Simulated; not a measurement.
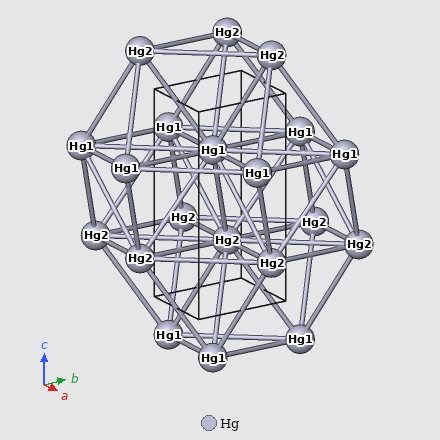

The system is Hg (P6_3/mmc, No. 194; 2 atoms in the cell); the picture shows the reference structure. The energy is mapped over the lattice constants a and c of the conventional cell. The first coordinate is: lattice constant a (and b); the second: lattice constant c. Nothing is relaxed (symmetry fixes all fractional coordinates). The scan uses a 7 × 7 grid. Points are written as (first, second). Energies are in meV/atom, from the lowest grid point. Computed with DFT PBE+D3(BJ), scalar-relativistic, plane waves, PAW. Settings: cutoff 420 eV, k-mesh 15×15×8 in the order of the run's cell vectors, gaussian smearing 0.15 eV, no spin polarisation.

Its coordinates:

```yaml
crystal:
  lattice:
    - [3.35221, 0.00000, 0.00000]
    - [-1.67611, 2.90310, 0.00000]
    - [0.00000, 0.00000, 5.28617]
  atoms:
    - { symbol: Hg, position: [0.66667, 0.33333, 0.75000] }
    - { symbol: Hg, position: [0.33333, 0.66667, 0.25000] }
```

The input of one point:

```yaml
crystal:
  lattice:
    - [3.3522124042, 0.0, 0.0]
    - [-1.6761062021, 2.9031011009, 0.0]
    - [0.0, 0.0, 5.2861746114]
  atoms:
    - { symbol: Hg, position: [0.6666666667, 0.3333333333, 0.75] }
    - { symbol: Hg, position: [0.3333333333, 0.6666666667, 0.25] }
basis:
  ecutwfc: 420
kpoints:
  mp_grid: { grid: [15, 15, 8] }
hamiltonian:
  xc: pbe
  dispersion: d3bj
scf:
  occupations: { method: gaussian, width: 0.15 }
output:
  forces: true
  stress: true
  eigenvalues: true
```

Range: lattice constant a (and b) from 3.185 to 3.520 Å; lattice constant c from 4.810 to 5.762 Å.

**Predict the map.**

The lowest grid point is at (3.352 Å, 5.286 Å). The energy also falls towards the edge at (3.520 Å, 4.810 Å) (1.4 meV/atom above the lowest), where a further well may lie outside the range. The highest grid point, (3.185 Å, 4.810 Å), lies 85.3 meV/atom above the lowest.

```csv
"lattice constant c ↓, lattice constant a (and b) →",3.185,3.240,3.296,3.352,3.408,3.464,3.520
5.762,14.2,12.2,12.2,14.5,19.5,26.4,34.8
5.603,11.4,6.7,5.3,6.9,11.2,17.4,25.2
5.445,12.6,4.7,1.5,1.9,5.3,10.7,17.8
5.286,18.6,7.7,1.8,0.0,1.9,6.3,12.6
5.128,30.8,15.7,6.5,2.1,1.8,4.3,9.1
4.969,52.3,30.8,16.5,8.0,4.2,3.8,6.4
4.810,85.3,55.1,33.2,17.5,7.4,2.4,1.4
```

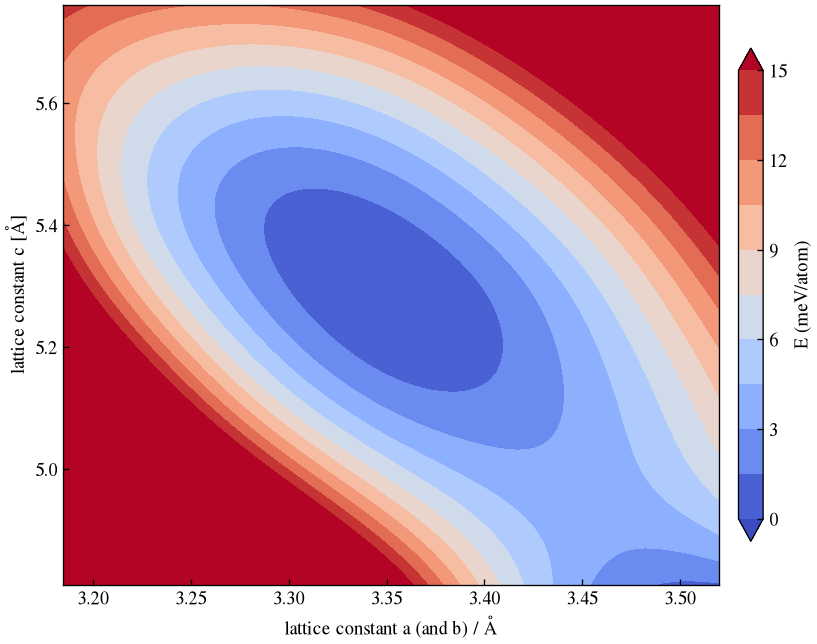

Drawn: filled contours, one colour for all values above the top of the scale. Between grid points the surface is interpolated.

Time for the 49 points that were run: 5.4 min on 1 thread of Arm Neoverse V1, with other jobs on the host.
